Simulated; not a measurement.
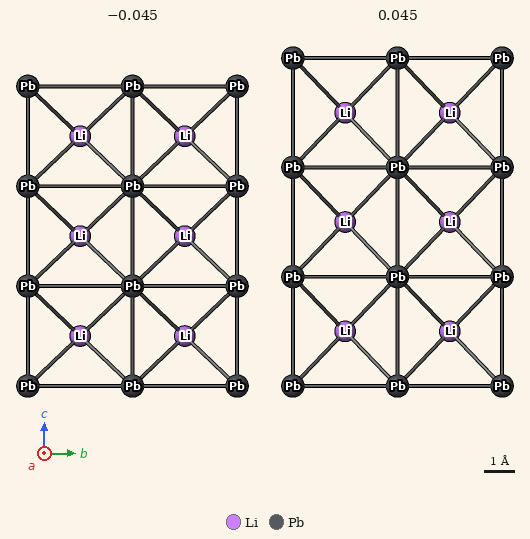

Solid LiPb (set up in Pm-3m), under strain along c alone (the other axes held, atoms fixed by symmetry), with energies (extrapolated to zero smearing) counted from the relaxed crystal, which is the row at zero. The picture shows the first and the last member. Style: ball-and-stick. Shown: the cell of the calculation, repeated 1 × 2 × 3 with one cell outlined, along the a axis.

Computed with an electronic-structure code: DFT PBEsol, scalar-relativistic, plane waves, PAW. Settings: plane-wave cutoff 420 eV; k-point mesh 14 × 14 × 14; occupations gaussian; smearing width 0.1 eV; no spin polarisation.

| strain | energy (meV/atom) | a (Å) | c (Å) |
| --- | --- | --- | --- |
| −0.045 | 8.56 | 3.515 | 3.357 |
| −0.03 | 3.42 | 3.515 | 3.410 |
| −0.015 | 0.65 | 3.515 | 3.462 |
| 0.0 | 0.00 | 3.515 | 3.515 |
| 0.015 | ? | ? | ? |
| 0.03 | 3.54 | 3.515 | 3.621 |
| 0.045 | 7.85 | 3.515 | 3.673 |

**One row is withheld. What does the calculation give there?**

A parabola through three neighbouring rows (−0.015, 0.0, 0.03) gives, with Lagrange weights, (−0.3333)(0.65) + (1.0000)(0.00) + (0.3333)(3.54) = 0.96 meV/atom. The calculation gives 0.90 meV/atom (a = 3.515 Å, c = 3.568 Å). The estimate is 0.06 meV/atom too high. From the first member to the last: Pb–Pb 3.357 → 3.673 Å, Li–Pb 2.999 → 3.090 Å.

The whole series:

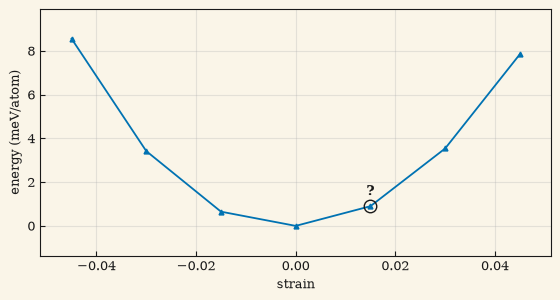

Whether another phase lies lower wasn't checked.

Run times: 7 of the runs behind this (PBEsol single point; inputs of 2 atoms) took 3.9 to 10 s of wall time each (median 8.7 s), on one thread of Arm Neoverse V1. Launch command: `dft run input.yaml --threads 1 --pin off --max-ram 2560MiB --backend cpu --events-out ev --progress --plain --runs-dir out`. The hosts were shared, and the program was a development build.
